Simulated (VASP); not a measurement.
The cell below is Ti₂C in space group R-3m. Source of the atomic positions: a cell listed in the Materials Project, as set up for an electronic-structure calculation.

```
Ti C
1.0
     3.08140    0.00000    0.00000
    -1.54070    2.66857    0.00000
     0.00000    0.00000   14.44131
Ti C
6 3
Cartesian
  1.5407 0.8895 1.2685
  0.0000 0.0000 3.5453
  0.0000 1.7790 6.0822
  1.5407 0.8895 8.3591
  0.0000 0.0000 10.8960
  0.0000 1.7790 13.1728
  0.0000 1.7790 2.4069
  0.0000 0.0000 7.2207
  1.5407 0.8895 12.0344
```

Hard-sphere model; covalent radii (Cordero): Ti 1.60 Å, C 0.76 Å.

Question: Find the largest hole by geometry, and further ones that a grid search gives (radius above 0.15 Å; smaller ones may be missed, and maxima closer than 0.25 Å are merged).

Answer:
| hole | site | x, y, z | radius (Å) | nearest atoms | shape |
| --- | --- | --- | --- | --- | --- |
| V1 | 3a | 0.000, 0.000, 0.000 | 0.58 | 6 Ti | octahedral |
| V2 | 6c | 0.667, 0.333, 0.710 | 0.29 | 4 Ti | tetrahedral |
| V3 | 6c | 0.667, 0.333, 0.452 | 0.23 | 4 Ti | tetrahedral |
| V4 | 6c | 0.333, 0.667, 0.101 | 0.19 | 3 Ti + 1 C | tetrahedral |

Nearest atoms are those whose sphere lies within 0.15 Å of the hole's sphere; in brackets, those within 0.5 Å. The largest sphere that fits anywhere has a diameter of 1.17 Å; the largest that can travel through the crystal, about 0.4 Å.

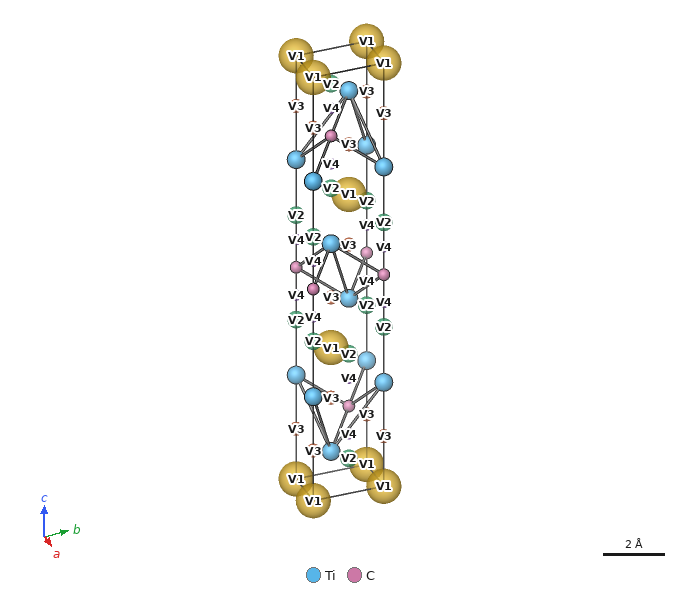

Translucent spheres (V1, V2, V3, V4) fill the 4 holes listed first by a grid search for holes with a radius above 0.15 Å (the largest is sure; smaller ones may be missed, and maxima closer than 0.25 Å are merged) at their true size; atoms are drawn smaller than their model radii. View slightly off an axis.

The PBE single point behind this (3 atoms in its input) took 5.6 min (wall time) on one MPI rank of Intel Xeon Platinum 8375C (Ice Lake). Command: `mpirun -np 1 vasp_std > vasp.out`. The host was shared with other jobs, which can slow a run.
